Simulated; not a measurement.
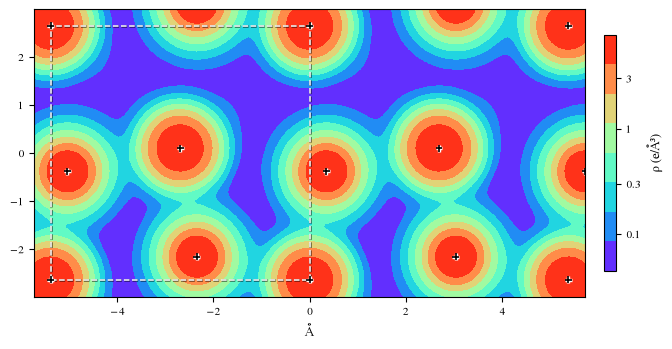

The valence electron density on a plane through atoms (crosses mark nuclei in the plane).

The calculation used an electronic-structure code, DFT PBE, scalar-relativistic, plane waves, PAW.

Candidates:
A. Cu, a = 3.63 Å, b = 3.63 Å, c = 3.63 Å, α = 90.00°, β = 90.00°, γ = 90.00°. Space group Fm-3m; computed without spin polarisation.
B. MnB4, a = 5.37 Å, b = 5.32 Å, c = 5.40 Å, α = 90.00°, β = 114.73°, γ = 90.00°. Space group P2₁/c; a structure from a database of computed crystals, not necessarily the ambient phase; changed on purpose from its base cell (volume × 0.97, shape and atoms relaxed); computed pressure about 9 GPa in this cell; computed without spin polarisation.
C. CaTiO3, a = 5.39 Å, b = 7.52 Å, c = 5.28 Å, α = 90.00°, β = 90.00°, γ = 90.00°. Space group Pnma; changed on purpose from its base cell (volume × 0.94, shape and atoms relaxed); computed pressure about 12 GPa in this cell; computed without spin polarisation.

### Which candidate gave the map?

Candidate C: CaTiO3 on the (010) plane of the conventional cell, which holds Ca and O. Ca–O (2.29 Å): the density is about 0.31 e/Å³ at the midpoint. Ca–O (2.39 Å): the density is about 0.25 e/Å³ at the midpoint.

Wall-clock times: PBE cell relaxation, 14 s on one thread of Arm Neoverse V1; PBE fixed-volume relaxation (2 runs, 20 atoms), 75 s to 1.9 min each on 8 threads of Intel Xeon at 2.7 GHz. Each time covers all that its run computed. The hosts were shared with other jobs. The program was a development build.
